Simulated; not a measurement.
Given this structure:

```cif
data_structure
_symmetry_space_group_name_H-M 'P 1'
_symmetry_Int_Tables_number 1
_cell_length_a 5.7313
_cell_length_b 5.7313
_cell_length_c 5.7313
_cell_angle_alpha 90.000
_cell_angle_beta 90.000
_cell_angle_gamma 90.000
_cell_volume 188.26
loop_
_atom_site_label
_atom_site_type_symbol
_atom_site_fract_x
_atom_site_fract_y
_atom_site_fract_z
_atom_site_occupancy
In1 In 0.00000 0.00000 0.00000 1
Te1 Te 0.50000 0.00000 0.00000 1
In2 In 0.00000 0.50000 0.50000 1
Te2 Te 0.50000 0.50000 0.50000 1
In3 In 0.50000 0.00000 0.50000 1
Te3 Te 0.00000 0.00000 0.50000 1
In4 In 0.50000 0.50000 0.00000 1
Te4 Te 0.00000 0.50000 0.00000 1
```

Say what kind of structure these coordinates give.

Answer. Composition: InTe. The symmetry is that of Fm-3m (No. 225), on a face-centred cubic lattice. The prototype is rock salt (NaCl type). Cell content 4 In, 4 Te; Z = 4. Each In atom has six Te in an octahedral arrangement at 2.87 Å around it. Te bonds to six In in an octahedral arrangement at 2.87 Å. The bonds build a three-dimensional framework.

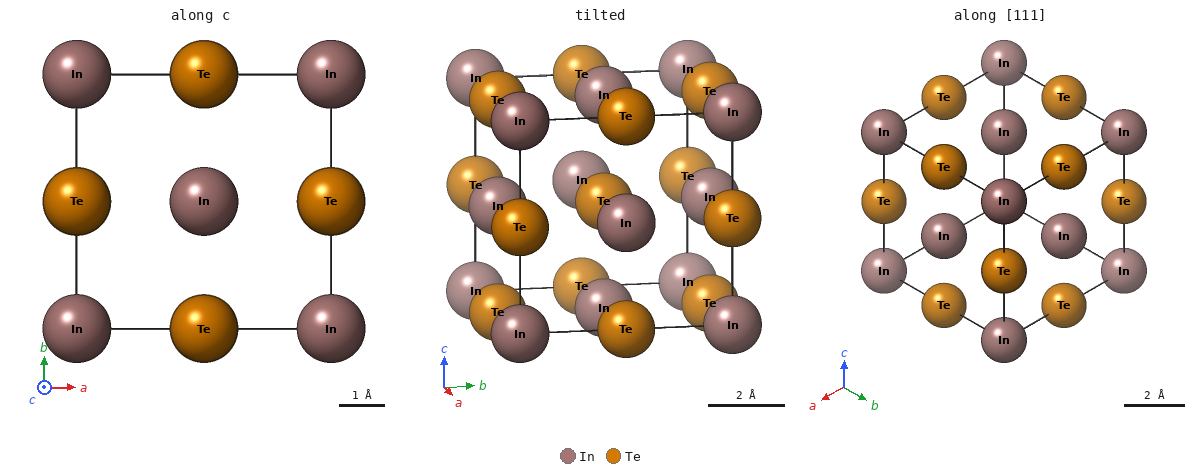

Drawn in the spheres-only manner and seen along the c axis, slightly off an axis and along [111]. Thin lines show the conventional unit cell, with boundary atoms drawn in all their periodic places.

Provenance: a structure as deposited in the Crystallography Open Database. The cell was then strained or its atoms displaced on purpose. It went into a calculation with the program.

At this level of theory the cell isn't at rest (compressed, at 22 GPa), so its distances can differ from those at equilibrium, the more so the softer the solid.

Cost: the run behind this (2 atoms in its input) took 11 s of wall time on one thread (processor not recorded). The program was a development build.
